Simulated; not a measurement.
# Calculations on KBr

## 1. Scan

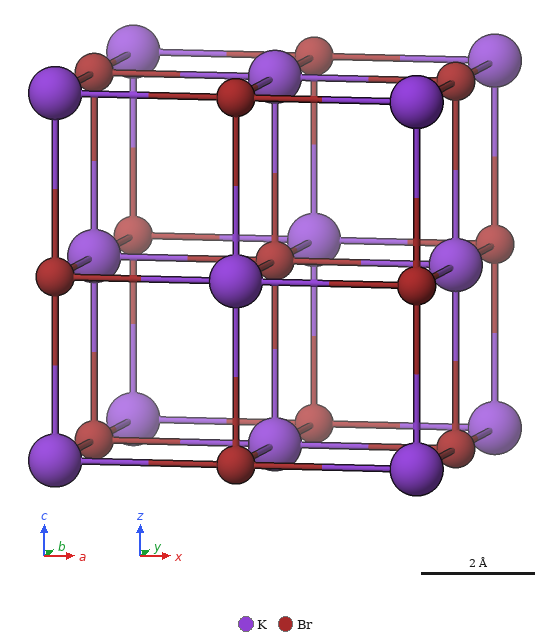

A scan of a crystal of KBr (Fm-3m): the ratio of the cell's length along [111] to its lengths across, counted as 1 for the reference, is changed at fixed volume (a trigonal path), with the atoms kept at their fractional coordinates. x, y and z are the Cartesian axes of the input. The picture shows the reference cell. A ball-and-stick model of the conventional cell (4 times the calculation's cell), seen slightly off an axis. Lengths and directions refer to the drawn axes.

The calculation used DFT PBE, scalar-relativistic, plane waves, PAW. Set-up: plane-wave cutoff 420 eV; k-point mesh 8 × 8 × 8; occupations gaussian; smearing width 0.05 eV; no spin polarisation. Energies (free energies at the smearing named) are counted from the cell as listed in its source, which wasn't relaxed.

The input:
```yaml
crystal:
  lattice:
    - [0.0, 3.2925, 3.2925]
    - [3.2925, 0.0, 3.2925]
    - [3.2925, 3.2925, 0.0]
  atoms:
    - { symbol: K, position: [0.0, 0.0, 0.0] }
    - { symbol: Br, position: [0.5, 0.5, 0.5] }
basis:
  ecutwfc: 420
kpoints:
  mp_grid: { grid: [8, 8, 8] }
hamiltonian:
  xc: pbe
scf:
  occupations: { method: gaussian, width: 0.05 }
output:
  forces: true
  stress: true
  eigenvalues: true
```

Run as
```bash
dft run input.yaml --threads 1 --pin off --max-ram 2560MiB --backend cpu --events-out ev --progress --plain --runs-dir out
```

> Predict the energy profile (the relative ratio: 0.50, 0.60, 0.71, 0.85, 0.93, 1.00, 1.08, 1.20, 1.41, 1.70, 2.00).

```csv
axial ratio over its reference value,energy change (meV/atom)
0.50,77
0.60,73
0.71,49
0.85,15
0.93,3
1.00,0
1.08,5
1.20,32
1.41,140
1.70,422
2.00,848
```

Of the computed points the lowest is at the relative ratio 1.00, 0 meV/atom. At the ends of the scan the energy is 77 meV/atom (0.50) and 848 meV/atom (2.00). The unrelaxed reference is under a pressure of 0.8 GPa. The distortion takes the space group from Fm-3m to R-3m, except for Pm-3m at 0.50. At the relative ratio 2.00 the cell of the drawing goes a 6.585 → 7.391 Å, b 6.585 → 7.391 Å, c 6.585 → 7.391 Å, α 90.0° → 60.0°, β 90.0° → 60.0°, γ 90.0° → 60.0°. The band gap on the mesh, 4.45 eV in the reference, closes at 2.00.

The computed profile:

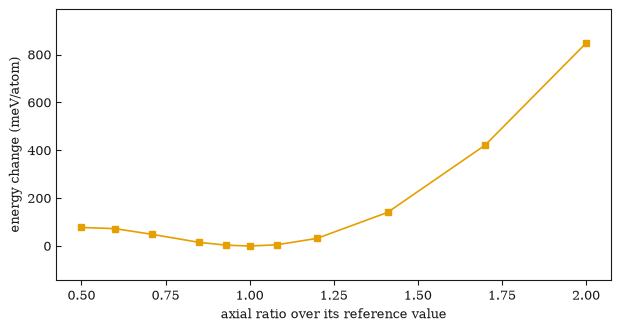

## 2. Scan

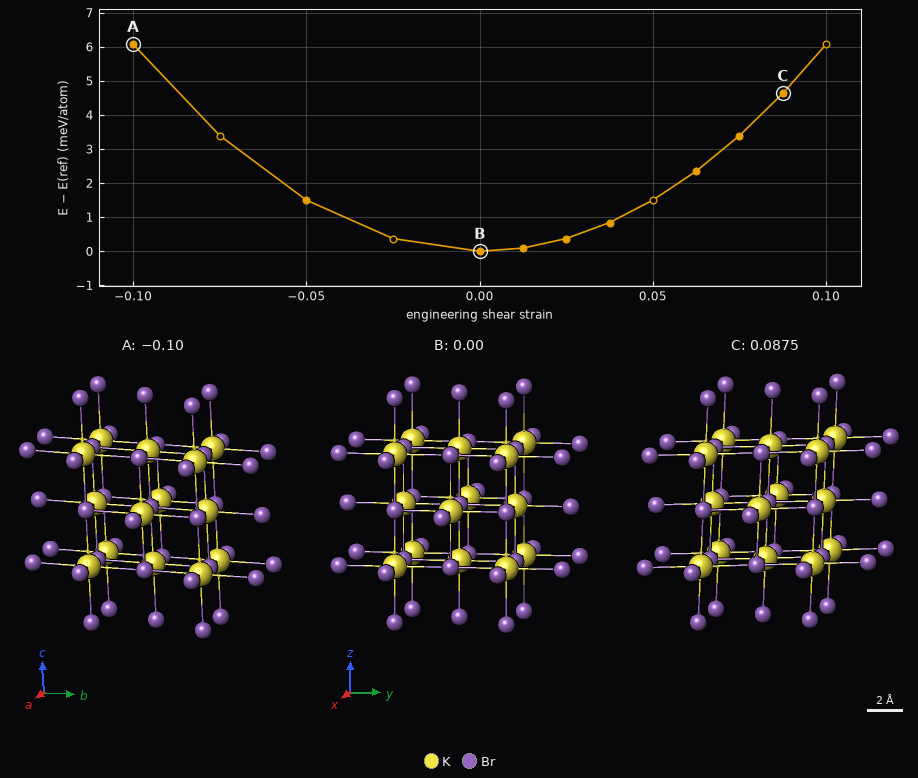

A scan of crystalline KBr (Fm-3m): the cell is strained in shear in the yz plane, with the atoms kept at their fractional coordinates. x, y and z are the Cartesian axes of the input. The lettered frames are marked on the plot. Hollow markers are points alike by symmetry, not computed again. Style: ball-and-stick. Shown: the conventional cell (4 times the calculation's cell), along the a axis, with a slight tilt. Lengths and directions refer to the drawn axes.

Level of theory: DFT PBE, scalar-relativistic, plane waves, PAW. Settings: plane-wave cutoff 420 eV; k-point mesh 6 × 6 × 6; occupations gaussian; smearing width 0.05 eV; no spin polarisation. Energies (free energies at the smearing named) are counted from the cell as listed in its source, which wasn't relaxed.

Q: What does the scan show?

A: The lowest computed point lies at the strain 0.00 (0.00 meV/atom). The end points stand at 6.07 meV/atom (−0.10) and 6.07 meV/atom (0.10). The unrelaxed reference is under a pressure of 0.8 GPa. The distortion takes the space group from Fm-3m to Immm. At the strain −0.10 the cell of the drawing goes b 6.585 → 6.593 Å, c 6.585 → 6.593 Å, α 90.0° → 95.7°.

The computed points:

```tsv
engineering shear strain	E − E(ref) (meV/atom)
−0.1000	6.07
−0.0750	3.39
−0.0500	1.50
−0.0250	0.37
0.0000	0.00
0.0125	0.09
0.0250	0.37
0.0375	0.84
0.0500	1.50
0.0625	2.35
0.0750	3.39
0.0875	4.63
0.1000	6.07
```

Points that are alike by symmetry were computed once.

## 3. Energy map

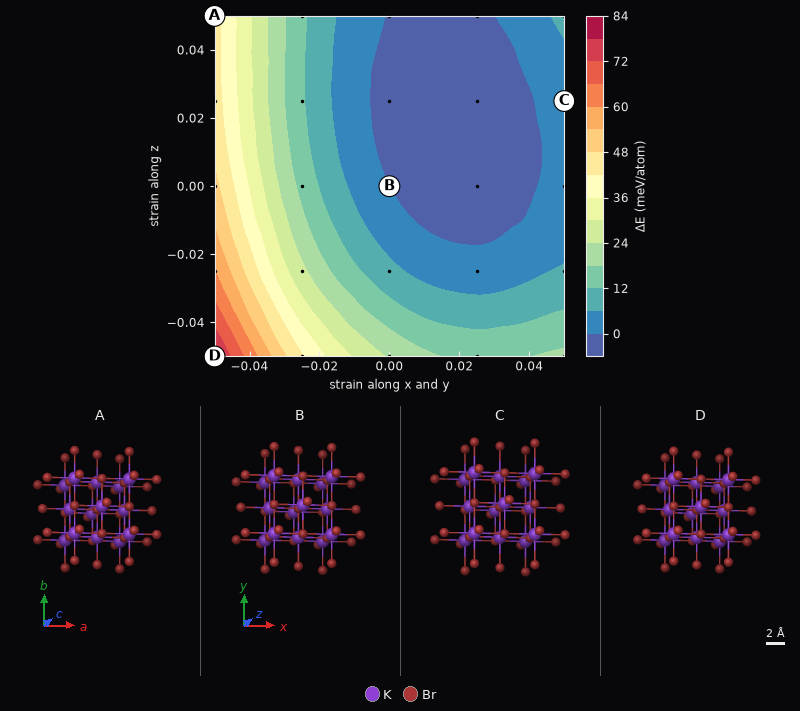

A crystal of KBr (Fm-3m): the cell is strained equally along x and y and separately along z, with the atoms kept at their fractional coordinates. x, y and z are the Cartesian axes of the input. The map is interpolated between the computed points (dots). The lettered frames are marked on it. A ball-and-stick model of the conventional cell (4 times the calculation's cell), seen along the c axis, with a slight tilt. Lengths and directions refer to the drawn axes.

Computed with an electronic-structure code, DFT PBE, scalar-relativistic, plane waves, PAW. Settings: plane-wave cutoff 420 eV; k-point mesh 6 × 6 × 6; occupations gaussian; smearing width 0.05 eV; no spin polarisation. Energies (free energies at the smearing named) are counted from the cell as listed in its source, which wasn't relaxed.

**Describe the energy landscape.**

In pairs of (strain along x and y; strain along z): the lowest computed point lies at (0.025, 0.025) (−4.3 meV/atom), the highest at (−0.050, −0.050) (78.8 meV/atom). The valley is tilted: raising the in-plane strain is made harder by raising the strain along z. Over the ranges scanned the energy rises more along the first axis, the in-plane strain. The pressure runs from −1.0 GPa at (0.050, 0.050) to 4.6 GPa at (−0.050, −0.050). The frames lie at A (−0.050, 0.050): 43.9 meV/atom, B (0.000, 0.000): 0.0 meV/atom, C (0.050, 0.025): 2.8 meV/atom, D (−0.050, −0.050): 78.8 meV/atom.

Time and hardware: 44 of the runs behind this (PBE single point; inputs of 2 atoms) needed 1 to 4 s of wall time each (median 2.1 s), on one thread of Arm Neoverse V1 or Arm Neoverse V2. The hosts were shared with other jobs. The program was a development build.
